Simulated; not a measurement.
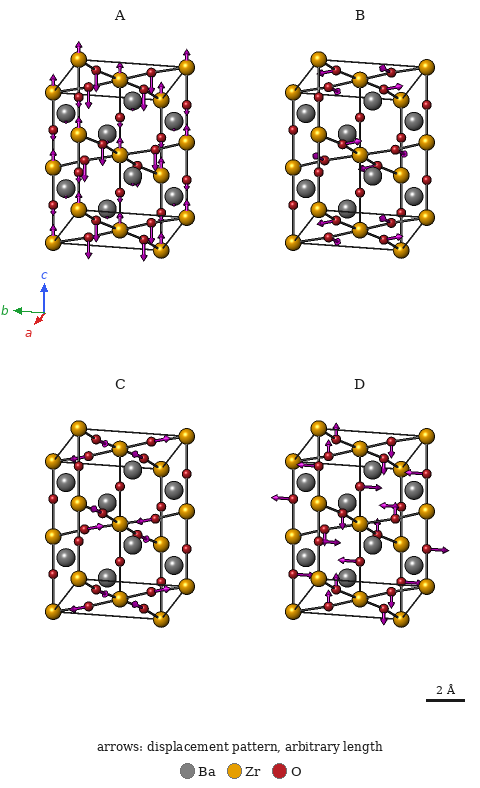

Four optical modes of crystalline BaZrO3 at the zone centre, in no order (one member of each degenerate set). The purple arrows are the displacements of the atoms (eigenvector over the root of the mass), of arbitrary overall length and sign. A ball-and-stick model of the conventional cell (2 times the calculation's cell), seen from a free direction. Lengths and directions refer to the drawn axes. Only the shorter bonds are drawn.

Level of theory: DFT PBEsol, scalar-relativistic, plane waves, PAW. Set-up: plane-wave cutoff 420 eV; k-point mesh 6 × 6 × 6; occupations gaussian; smearing width 0.05 eV; no spin polarisation.

Frequencies are those without the non-analytic (LO–TO) term.

Question: Rank the modes by frequency, softest first.

Answer: B (109 cm⁻¹), A (193 cm⁻¹), D (354 cm⁻¹), C (533 cm⁻¹). B, A₁g: The Ba and Zr and O (4a) atoms stay at rest; atoms of one kind move against one another, with no net shift of their sublattice. A, A₂u: The O (8h) and O (4a) and Ba sublattices move against the Zr sublattice, along c; the kinetic energy is shared as Zr 52 %, O 43 %, Ba 5 %. D, E_g: The Zr atoms stay at rest; the Ba atoms hardly move; atoms of one kind move against one another, with no net shift of any sublattice; the kinetic energy is shared as O 99 %, Ba 1 %. C, B₁g: The Ba and Zr and O (4a) atoms stay at rest; atoms of one kind move against one another, with no net shift of their sublattice; it stretches short O–Zr bonds (2.09 Å).

Run time: the PBEsol phonon run behind this took 3.6 min of wall time on 2 threads of Arm Neoverse V1, with a peak memory of 0.88 GiB. The command was `dft run input.yaml --threads 2 --pin off --max-ram 5120MiB --backend cpu --events-out ev --progress --plain --runs-dir out`. The host was shared with other jobs. The program was a development build.
